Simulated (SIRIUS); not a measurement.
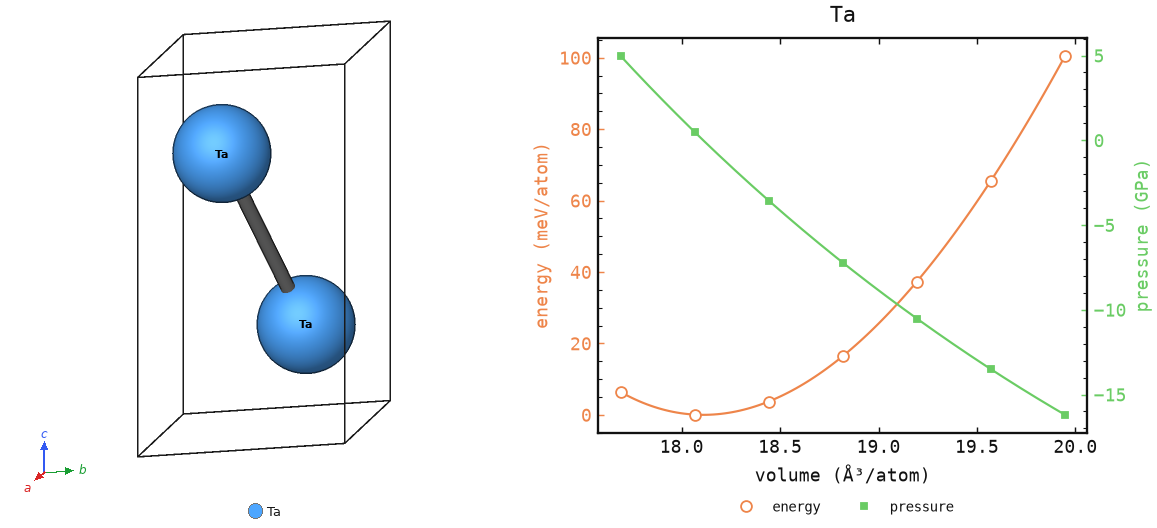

The figure shows the energy and pressure against volume for Ta, space group P6_3/mmc (No. 194). The conventional cell is drawn beside the plot.

Cell as given: a = 2.900 Å, b = 2.900 Å, c = 5.166 Å, α = 90.00°, β = 90.00°, γ = 120.00°; 2 atoms.

How it was computed, with SIRIUS 7.12.0: plane-wave DFT, no spin polarisation; energies at scaled volumes of the given cell, shape and fractions fixed, counted from the fit's minimum, third-order Birch-Murnaghan fit. Level: PBEsol.

k mesh 11×11×5; occupations Fermi–Dirac; smearing width 0.05 eV; potentials dojo sr pbesol 0.4.1 standard; wave cutoff 806.7 eV; density cutoff 3227 eV.

Question: How stiff is the solid, and where is its volume at rest?

Answer: A third-order Birch–Murnaghan fit gives V0 = 18.11 Å³/atom, B0 = 202 GPa and B′ = 3.9.

Question: Read off the course of the pressure.

Answer: It falls from 4.98 GPa at volume 17.69 Å³/atom to −16.20 GPa at 19.95 Å³/atom, and changes sign near 18.11 Å³/atom.

Keep in mind: the atomic fractions, and in a volume scan the shape, are frozen while scaling, which makes layered, chain and framework solids too stiff.

The computed values:

```
volume (Å³/atom)  energy (meV/atom)  pressure (GPa)
           17.69                  6            4.98
           18.07                  0            0.49
           18.44                  4           -3.56
           18.82                 16           -7.22
           19.19                 37          -10.52
           19.57                 66          -13.51
           19.95                101          -16.20
```

The PBEsol equation of state behind this (2 atoms in its input) took 1.7 min on one thread of AMD EPYC 9R45 (Zen 5). The host was shared with other jobs.
